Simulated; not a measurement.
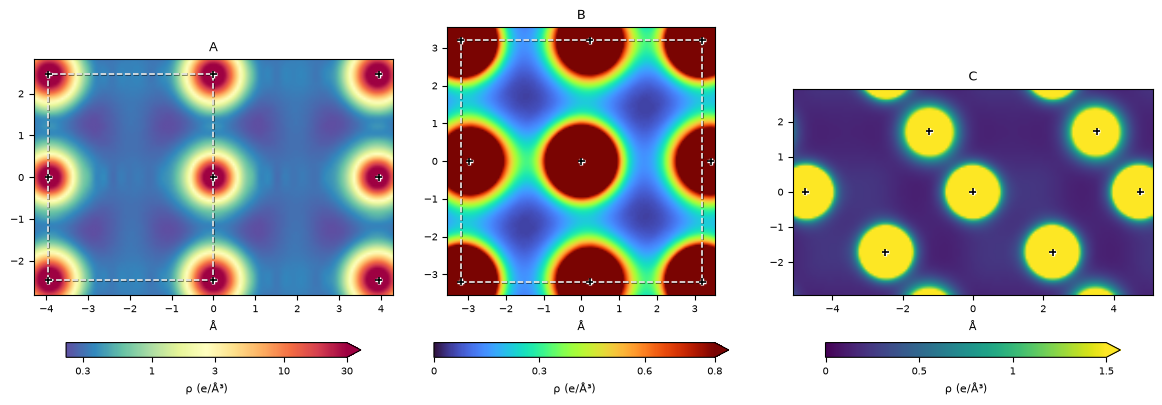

The valence electron density of 3 systems, each on a plane through atoms (crosses mark nuclei in the plane).

Level of theory: DFT PBEsol, scalar-relativistic, plane waves, PAW.

System 1: Co2Ge, the (010) plane of the conventional cell. Space group P6₃/mmc; a structure from a database of computed crystals, not necessarily the ambient phase; computed without spin polarisation.

```
Co Ge
1.0
     3.94742    0.00000    0.00000
    -1.97371    3.41856    0.00000
     0.00000    0.00000    4.93151
Co Ge
4 2
Cartesian
  1.9737 1.1395 1.2329
  0.0000 0.0000 2.4658
  0.0000 0.0000 0.0000
  0.0000 2.2791 3.6986
  0.0000 2.2791 1.2329
  1.9737 1.1395 3.6986
```

System 2: Ti2O, the (110) plane of the conventional cell. Space group P-3m1; changed on purpose from its base cell (volume × 1.03, shape and atoms relaxed); computed pressure about −5 GPa in this cell; computed without spin polarisation.

```
Ti O
1.0
     2.98420    0.00000    0.00000
    -1.49210    2.58439    0.00000
     0.00000    0.00000    4.76410
Ti O
2 1
Direct
  0.66667 0.33333 0.26132
  0.33333 0.66667 0.73868
  0.00000 0.00000 0.00000
```

System 3: BiTe, the (110) plane of the conventional cell. Space group I4mm; changed on purpose from its base cell (atom 2 (Te) moved by (+0.000, -0.225) A along [1 1 0] and z); not relaxed (largest force 0.7 eV/Å); computed without spin polarisation.

```xyz
4
Lattice="3.1972 3.1972 0.0000 3.1972 -3.1972 0.0000 0.0000 0.0000 -6.3943" Properties=species:S:1:pos:R:3 pbc="T T T"
Bi    3.1972    0.0000   -3.1972
Bi    0.0000    0.0000    0.0000
Te    0.0000    0.0000   -3.4222
Te    3.1972    0.0000   -0.2250
```

Match each panel to its system.

Answer. Panel A is system 1, Co2Ge: the plane holds Co and Ge. Co–Ge (2.47 Å): the density is about 0.41 e/Å³ at the midpoint. Panel B is system 3, BiTe: the plane holds Bi and Te. Bi–Te (2.97 Å): ρ at the midpoint is about 0.32 e/Å³. Panel C is system 2, Ti2O: the plane holds Ti and O. Ti–O (2.13 Å): ρ at the midpoint is about 0.45 e/Å³.

Wall time of the runs: PBEsol single point (2 atoms), 17 s on 2 threads of Intel Xeon 6975P-C (Granite Rapids); PBEsol fixed-volume relaxation (3 atoms), 42 s on one thread of AMD EPYC 7R13 (Zen 3); PBEsol cell relaxation (6 atoms), 2.8 min on one thread of Arm Neoverse N1. Launch command of the longest: `dft run input.yaml --threads 1 --pin off --max-ram 2560MiB --backend cpu --events-out ev --progress --plain --runs-dir out`. Each time covers all that its run computed. The hosts were shared, and the program was a development build.
